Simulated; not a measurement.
# Eu: what the fields show

```
CELL_PARAMETERS angstrom
-2.31273 -2.26371 -2.27941
2.30890 -2.28395 2.30349
-2.34230 2.25988 2.31282
ATOMIC_POSITIONS crystal
Eu 0.00000 0.00000 0.50000
```

Space group P-1; changed on purpose from its base cell (cell strained at random at fixed volume); no Hubbard U on the f states and no spin–orbit coupling; spin-polarised.

Method: Kohn-Sham DFT of a periodic cell, PBE, built-in PAW.

Core electrons are frozen (PAW), and the valence fields are smoothed inside the atomic spheres.

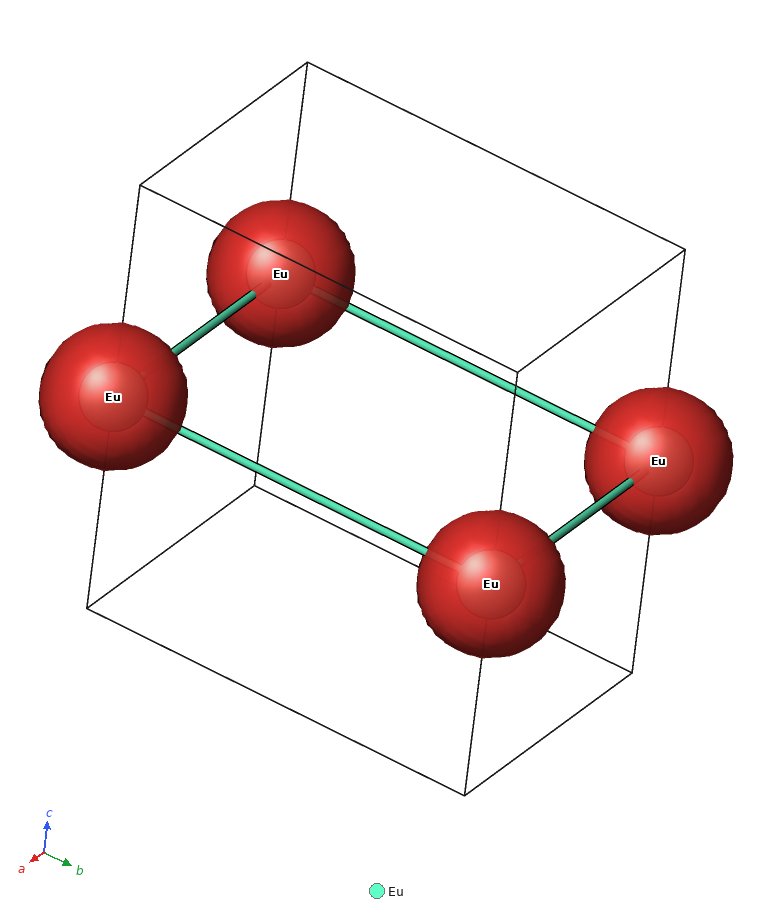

Figure 1. Isosurfaces of the spin density at +1 (red) and −1 e/Å³ (blue), seen at an oblique angle. Sticks mark near contacts.

**Where is the spin, and how is it ordered?**

The largest spin moments sit on Eu: +7.1 μB in one cell of 1 atoms: parallel main moments, as the calculation's own cell holds one site of this kind. The cell of the calculation (1 atoms) carries 7.4 μB of net spin moment. Only one sign reaches the isovalue.

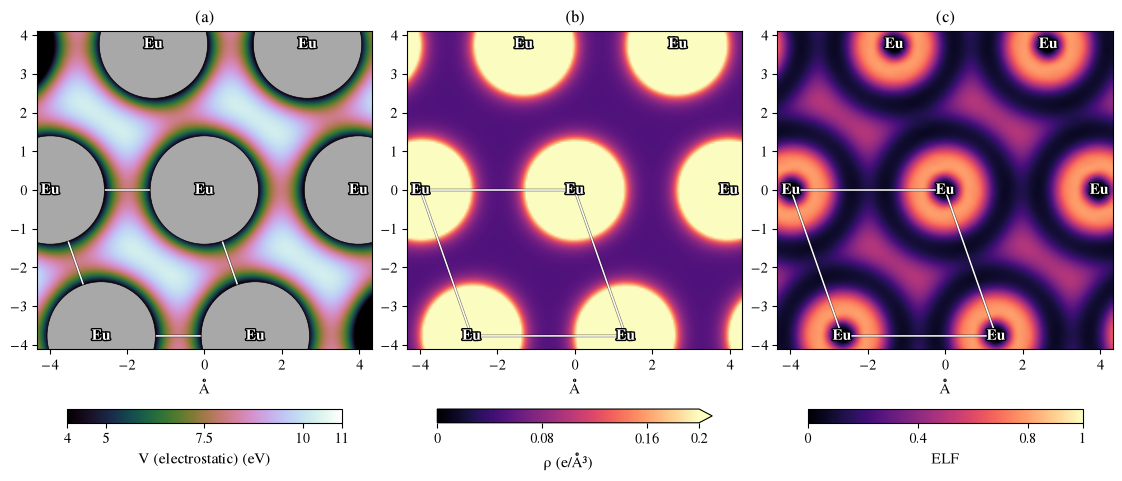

Figure 2. (a) electrostatic potential energy of an electron; (b) valence pseudo-density; (c) ELF on the (100) plane of the conventional cell. Grey discs cover the atomic cores in the potential map.

**What does the map show?**

Atoms in the plane: Eu. Eu–Eu (3.98 Å): the density is about 0.05 e/Å³ at the midpoint; the ELF is about 0.15 at the midpoint: no shared electron pair shows on this line. Between the atoms the lowest density in this plane is 0.05 e/Å³. The features right at Eu lie inside the PAW spheres, where the map follows smoothed inner orbitals and isn't to be read closely. Outside the cores the potential energy rises away from the atoms and is highest about 2.4 Å from the nearest atoms; its zero is arbitrary.

**Does the calculation make it a metal, or give it a gap?**

It is gapless in this calculation (a metal or semimetal).

Cost: a run of the PBE single point behind this took 29 s on one thread of Intel Xeon at 2.3 GHz, with a peak memory of 0.62 GiB. Command: `dft run input.yaml --threads 1 --pin off --max-ram 3584MiB --backend cpu --events-out ev --progress --plain --runs-dir out`. The host was shared, so the time is rough. The program was a development build.
